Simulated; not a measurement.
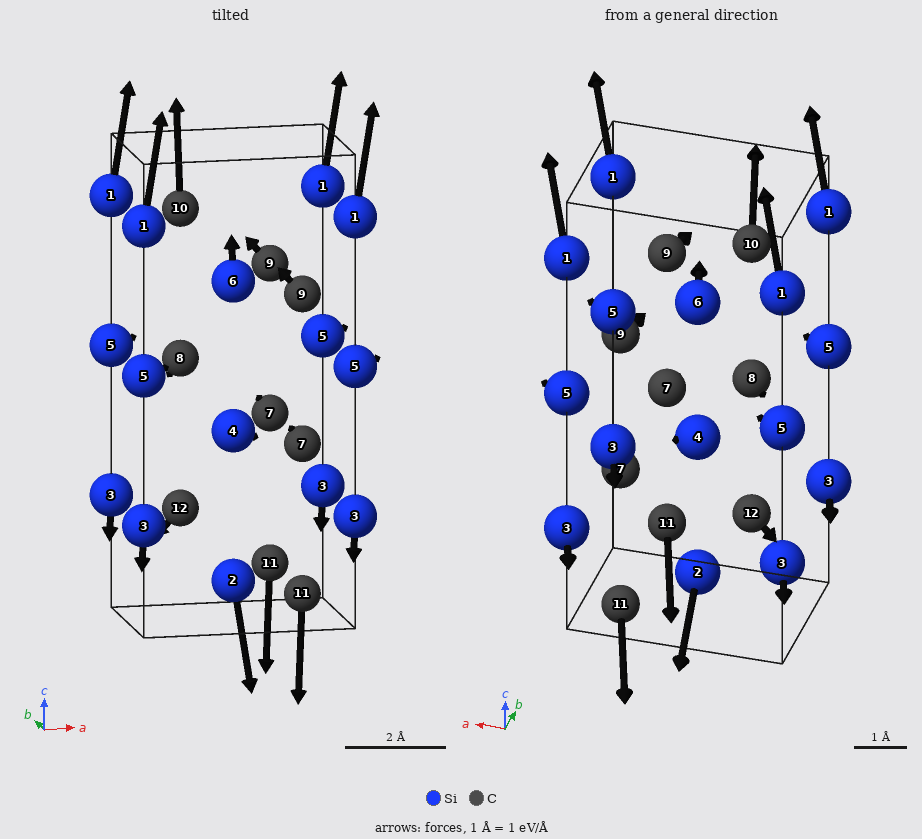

Crystal structure, spheres-only style, seen slightly off an axis and from a general direction. Lines trace the edges of the simulation cell. The arrows are the computed forces on the atoms.

System: SiC. Computational set-up: unnamed code, DFT PBE, scalar-relativistic, plane waves, PAW, E_cut = 420 eV, a 6×9×3 grid in reciprocal space, Gaussian smearing of 0.05 eV, no spin polarisation.

Q: Has this structure been optimised to equilibrium?

A: No. The atoms still feel forces of up to about 2 eV/Å, far above a usual threshold of 0.01 to 0.03 eV/Å.

Starting structure: a structure as deposited in the Crystallography Open Database. The crystal was then opened or pressed together across a cut. The program was used for an electronic-structure calculation on it.

Cost: the PBE single point behind this (12 atoms in its input) took 10 s (wall time) on 2 threads of Intel Xeon Platinum 8259CL (Skylake/Cascade Lake), with a peak memory of 0.5 GiB. The host was shared with other jobs. The program was a development build.
